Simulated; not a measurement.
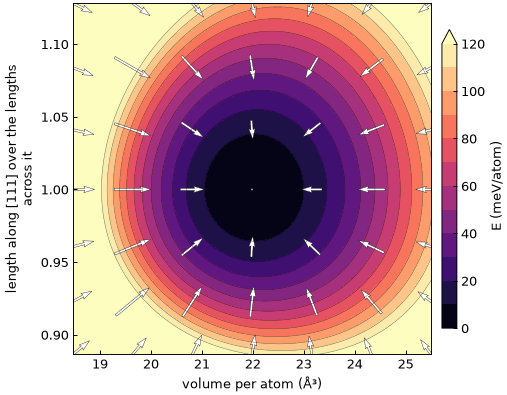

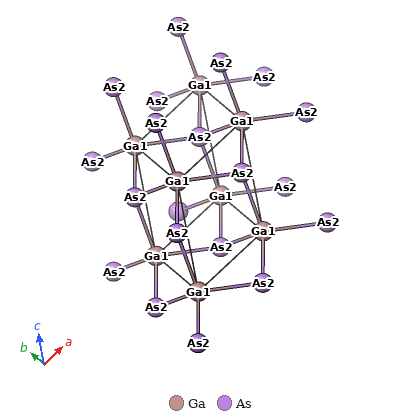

Energy landscape of GaAs (F-43m, No. 216; 2 atoms in the cell). The energy is mapped over volume and the cell's shape. First axis: volume per atom. Second axis: length along [111] over the lengths across it, relative to the cubic cell. Nothing is relaxed (fractional coordinates fixed). The scan uses a 7 × 7 grid. Points are written as (first, second). Energies: meV/atom, counted from the lowest grid point. The band gap closes in part of the range. Level of theory: DFT LDA, scalar-relativistic, plane waves, PAW. Settings: cutoff 420 eV, k-mesh 12×12×12, gaussian smearing 0.05 eV, no spin polarisation.

The picture shows filled contours, arrows along the force (downhill), their lengths compressed, one colour for all values above the top of the scale. Between grid points the surface is interpolated. The second picture is the structure at the lowest point

### What does the map say about the system?

The lowest grid point is at (21.98 Å³, 1.000). It is the only kind of minimum in the scanned range. The highest grid point, (18.47 Å³, 0.886), lies 356 meV/atom above the lowest. Round the minimum the two coordinates are nearly uncoupled.

The values on the grid:

```csv
"second ↓, first →",18.47,19.64,20.81,21.98,23.16,24.33,25.50
1.128,324,197,126,96,97,121,162
1.084,246,129,67,44,52,81,128
1.041,198,87,29,11,23,56,106
1.000,181,72,16,0,13,47,98
0.961,199,88,30,12,24,57,106
0.923,256,138,74,51,58,87,133
0.886,356,226,152,120,119,141,180
```

Time for the 49 points that were run: 23 min on 1 thread of Arm Neoverse N1 (shared host).

PAW datasets: the set soft_1.
